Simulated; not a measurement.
The structure in question:

```
CELL_PARAMETERS angstrom
3.29200 0.00000 0.00000
-1.64600 2.85096 0.00000
0.00000 0.00000 19.00416
ATOMIC_POSITIONS crystal
Mo 0.00000 0.00000 0.33330
Se 0.66667 0.33333 0.08297
Se 0.33333 0.66667 0.24997
Mo 0.66667 0.33333 0.66663
Se 0.33333 0.66667 0.41630
Se 0.00000 0.00000 0.58330
Mo 0.33333 0.66667 0.99997
Se 0.00000 0.00000 0.74963
Se 0.66667 0.33333 0.91663
```

> Interpret the file: composition, symmetry and coordination.

The stoichiometry is MoSe2. The structure has R3m (No. 160) symmetry and a rhombohedral (trigonal R) lattice. Content of the cell: 3 Mo, 6 Se (Z = 3). Mo sits among six Se in a trigonal prismatic arrangement at 2.47 Å. Se sits among three Mo in a trigonal pyramidal arrangement at 2.47 Å. Some metal-metal contacts may not be counted. The contacts within bonding distance build MoSe2 layers parallel to (001).

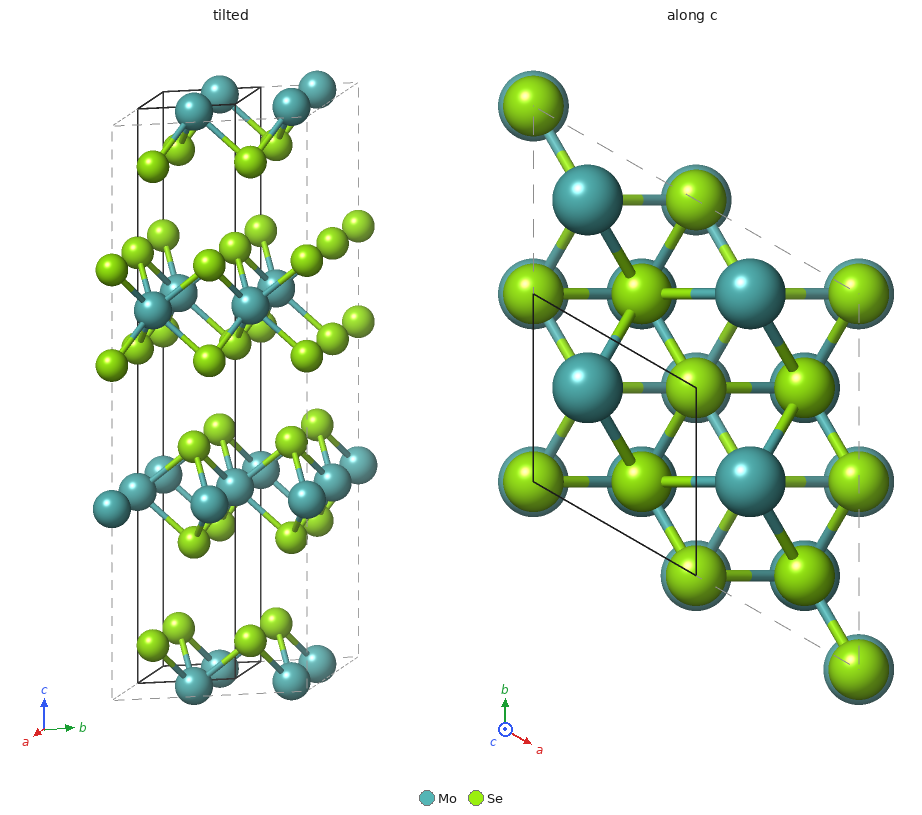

We look at a ball-and-stick model of the crystal slightly off an axis and along the c axis. 2×2×1 cells are drawn; the solid outline is the conventional unit cell.

The structure was taken from a structure as deposited in the Crystallography Open Database. The cell was then strained or its atoms displaced on purpose. It was run through an electronic-structure code as a DFT input.

At this level of theory the cell isn't at rest (compressed, at 11 GPa and forces up to 1.7 eV/Å), so its distances can differ from those at equilibrium, the more so the softer the solid.

Cost: the run behind this (3 atoms in its input) needed 37 s of wall time on one thread of Intel Xeon 6975P-C (Granite Rapids), with a peak memory of 1.3 GiB. The command was `dft run input.yaml --threads 1 --pin off --max-ram 4096MiB --backend cpu --events-out ev --progress --plain --runs-dir out`. The host was shared, and the program was a development build.
